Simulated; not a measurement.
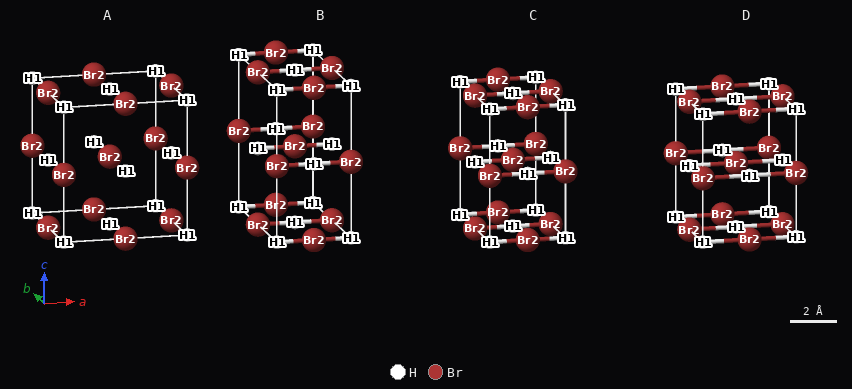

4 geometries from one relaxation of a crystal of HBr (set up in Fmmm) (coarse preliminary run), in shuffled order. The picture is a ball-and-stick view of the conventional cell (4 times the calculation's cell), seen slightly off an axis. Lengths and directions refer to the drawn axes.

Method: DFT LDA, scalar-relativistic, plane waves, PAW. Set-up: plane-wave cutoff 420 eV; k-point mesh 6 × 6 × 6; occupations gaussian; smearing width 0.1 eV; no spin polarisation; cell and atoms relaxed; force threshold 0.05 eV/Å; at most 80 steps.

Q: Order the frames from highest to lowest energy.

A: A, D, C, B. They are steps 0, 5, 8, 18, at +1094 meV per atom, +454 meV per atom, +119 meV per atom relative to the last. The atoms keep their places relative to the cell (all moves are under 0.005 Å). The drawn cell changes as follows: a 5.555 → 3.342 Å (−39.8 %), b 5.640 → 6.814 Å (+20.8 %), c 6.063 → 6.846 Å (+12.9 %); the volume changes by −17.9 %. Among the contacts that change: Br2–Br2 5.555 → 3.342 Å, H1–Br2 2.777 → 1.671 Å. New near contacts form, among them: H1–Br2 (2.78 → 1.67 Å). The space group, which depends on the tolerance, stays Fmmm (No. 69). After 15 accepted moves (18 points after the start) the energy has fallen by 1094 meV per atom. All forces vanish by symmetry, so only the cell relaxes. The pressure goes from −9.29 to 0.11 GPa. The line search rejected the trial step at point 14 of the run, counted from 0. At 2 points the geometry stayed and the basis and grid were re-selected for the new cell (energy shift of 3.8 meV per atom at most each time).

Run time: a run of the LDA cell relaxation behind this (2 atoms in its input) took 19 s (wall time) on one thread of Arm Neoverse V2, with a peak memory of 0.28 GiB. Command: `dft run input.yaml --threads 1 --pin off --max-ram 3072MiB --backend cpu --events-out ev --progress --plain --runs-dir out`. The host was shared, and the program was a development build.
